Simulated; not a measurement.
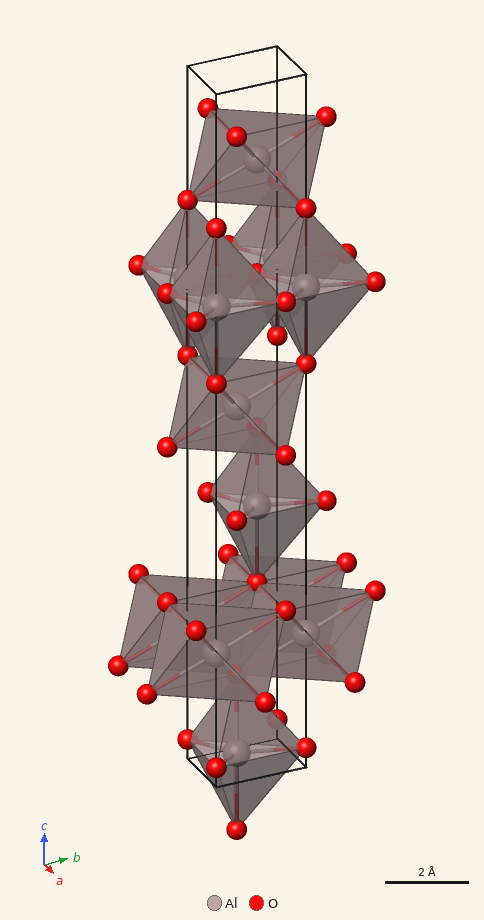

Polyhedral drawing of the structure, looking slightly off an axis. The box is the conventional unit cell; atoms on or close to its faces, edges and corners are drawn wherever they repeat. Some neighbours outside the box are added.

Al$_{2}$O$_{3}$, space group R3m (No. 160), a = 3.003 Å, b = 3.003 Å, c = 17.340 Å, α = 90.00°, β = 90.00°, γ = 120.00°. The structure comes from a structure listed in the Materials Project. Earlier steps of the study, as a rule a relaxation of our own, may have changed the cell and positions, so they can lie some per cent off the listed ones. An electronic-structure calculation with the program was run on it.

This one geometry was computed with an electronic-structure code (DFT, plane waves, PAW) at four levels of theory: r2SCAN, PBE0, PBE and HSE06. It was relaxed beforehand with r2SCAN.

**Which level gives the highest pressure at this volume, and what does that say about its equilibrium volume?**

Highest: PBE (7.0 GPa), which points to the largest equilibrium volume. Lowest, with the smallest volume: PBE0 (-0.8 GPa) and HSE06 (-0.8 GPa). Levels within 0.5 GPa of each other can't be told apart.

**How does the band gap change with the level of theory?**

PBE: a gap of 4.28 eV, direct; r2SCAN: a gap of 5.07 eV, direct; HSE06: a gap of 6.04 eV, direct; PBE0: a gap of 6.78 eV, direct.

**Collect the results in a table.**

| level | cutoff (eV) | k-mesh of the run's cell | gap (eV) | pressure (GPa) |
| --- | --- | --- | --- | --- |
| r2SCAN | 500 | 10×10×10 | 5.07 | 0.0 |
| PBE0 | 420 | 6×6×6 | 6.78 | -0.8 |
| PBE | 420 | 10×10×10 | 4.28 | 7.0 |
| HSE06 | 420 | 6×6×6 | 6.04 | -0.8 |

Gaps are taken on the k-mesh, the band path or extra points of each run.

Wall times with 5 atoms in the input: PBE band structure, 1.6 s; r2SCAN single point, 3 s; HSE06 single point, 20 s; PBE0 single point, 22 s. They ran on 4 threads of Intel Xeon 6975P-C (Granite Rapids). Launch command: `dft run input.yaml --threads 4 --pin off --max-ram 6451MiB --backend cpu --events-out ev --progress --plain --runs-dir out`. This isn't a like-for-like benchmark. The hosts were shared, and the program was a development build.
